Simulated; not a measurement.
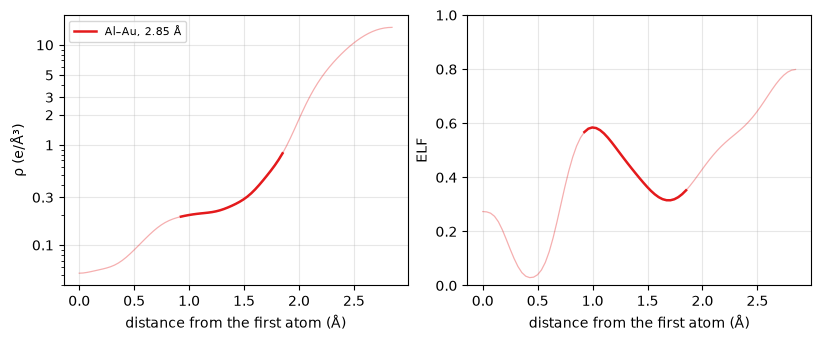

*AlAu. Valence pseudo-density and ELF along straight lines between neighbouring atoms. Thin, pale parts lie inside the atomic spheres.*

Space group Pm-3m; a cell that goes back to a database of computed crystals (as listed there, or changed since), not necessarily the ambient phase; computed pressure about −9 GPa in this cell.

These are results of Kohn-Sham DFT of a periodic cell, HSE06, built-in PAW, not measurements.

Core electrons are frozen (PAW), and the valence fields are smoothed inside the atomic spheres.

Question: What can be read from the curves?

Answer: Al–Au (2.85 Å): ρ is about 0.26 e/Å³ halfway; the ELF is about 0.40 at the midpoint.

A run of the HSE06 single point behind this (2 atoms in its input) took 8.9 s of wall time on one NVIDIA H100 GPU, with 2 threads of AMD EPYC 7R13 (Zen 3). The host was shared, so the time is rough. The program was a development build.
